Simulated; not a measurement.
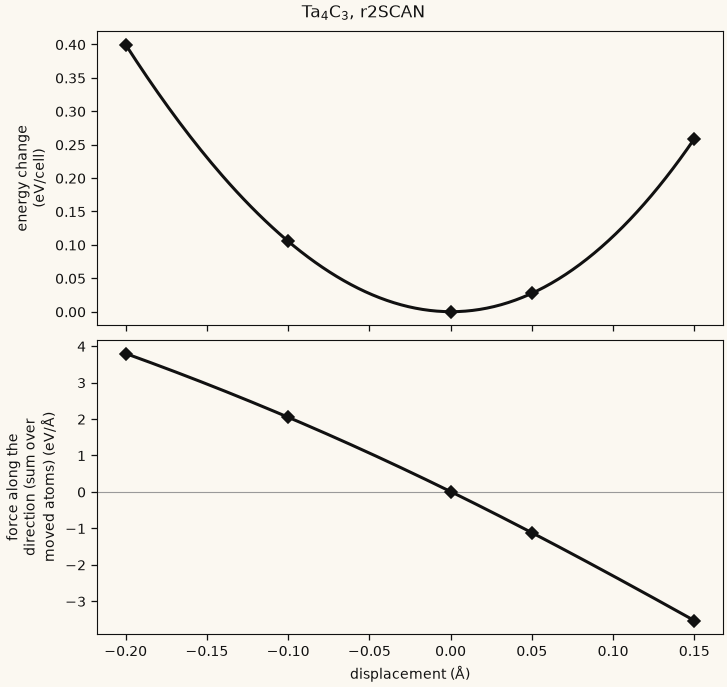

Plotted: energy change and force along the direction (sum over moved atoms) against displacement for Ta₄C₃, space group R3m (No. 160).

Starting cell:
```yaml
crystal:
  lattice:
    - [1.55890, 0.90003, 10.21859]
    - [-1.55890, 0.90003, 10.21859]
    - [0.00000, -1.80006, 10.21859]
  atoms:
    - { symbol: Ta, position: [0.37344, 0.37344, 0.37344] }
    - { symbol: Ta, position: [0.62448, 0.62448, 0.62448] }
    - { symbol: Ta, position: [0.20977, 0.20977, 0.20977] }
    - { symbol: Ta, position: [0.79443, 0.79443, 0.79443] }
    - { symbol: C, position: [0.50237, 0.50237, 0.50237] }
    - { symbol: C, position: [0.99575, 0.99575, 0.99575] }
    - { symbol: C, position: [0.08475, 0.08475, 0.08475] }
```

Calculation: one atom of a crystal moved along a line, all else fixed, by plane-wave density functional theory with PAW datasets, free energies less that of the undisturbed cell; scalar-relativistic. Level: r2SCAN, no spin polarisation.

- wave cutoff: 500 eV
- k mesh: 12×12×12
- occupations: Gaussian
- smearing width: 0.15 eV
- k shift: (0, 0, 0) (mesh steps)
- start: relaxed
- moved atom: 4
- direction: (0, 0, 1) (Cartesian unit vector)

### Is the starting structure at a minimum along this coordinate?

Yes: the energy rises on both sides of the starting structure, which is therefore a minimum along this path.

### Read off the course of the force along the direction (sum over moved atoms).

It falls from 3.80 eV/Å at displacement −0.20 Å to −3.53 eV/Å at 0.15 Å, and changes sign near 0.00 Å.

Cost: 5 of the runs behind this (r2SCAN single point; inputs of 7 atoms) needed 49 to 92 s of wall time each (median 57 s), on 2 threads of Intel Xeon Platinum 8259CL (Skylake/Cascade Lake) or Intel Xeon at 2.5 GHz (Skylake/Cascade Lake). Launch command: `dft run input.yaml --threads 2 --pin off --max-ram 5120MiB --backend cpu --events-out ev --progress --plain --runs-dir out`. The hosts were shared, and the program was a development build.
